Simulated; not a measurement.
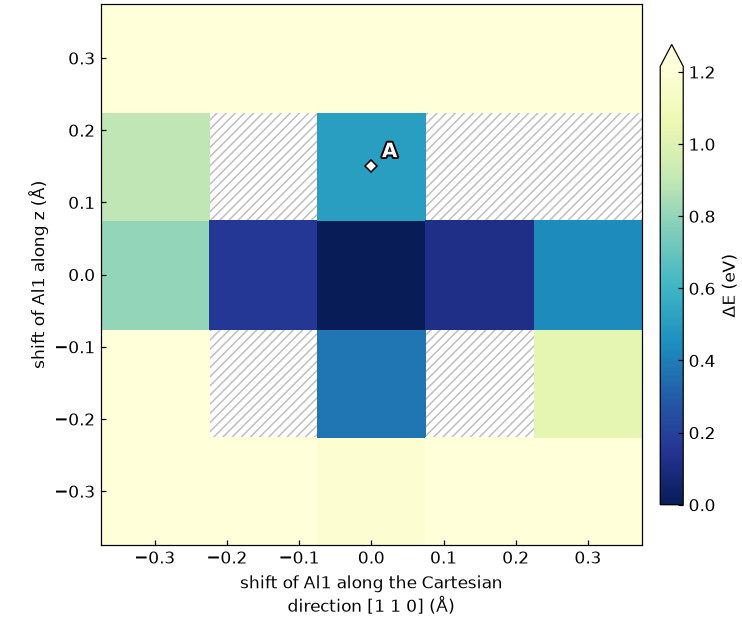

Al2O3 (P-3m1, No. 164; 5 atoms in the cell). Atom Al1 is moved over a plane while all other atoms and the cell stay fixed (its periodic images move with it) (x along [1 0 0], y along [1 2 0], z along [0 0 1] of the conventional cell). Coordinates scanned: (1) shift of Al1 along the Cartesian direction [1 1 0]; (2) shift of Al1 along z. The scan uses a 5 × 5 grid. At 5 points there is no value. Points are written as (first, second). Energies are in eV per cell, from the lowest grid point. The reference cell is the one listed in the database, not relaxed at this level. Level of theory: DFT PBEsol, scalar-relativistic, plane waves, PAW. Settings: cutoff 420 eV, k-mesh 12×12×4 in the order of the run's cell vectors, gaussian smearing 0.05 eV, no spin polarisation.

In the figure: one coloured cell a grid point, one colour for all values above the top of the scale, hatched blanks where no value was computed, the point A.

Is A at rest? If not, where is it pushed?

Answer. A, at (0.00 Å, 0.15 Å), is not a stationary point. The computed force is 7.8 eV/Å in the plane, pointing down in the picture (components 0.0 and −7.8 eV/Å).
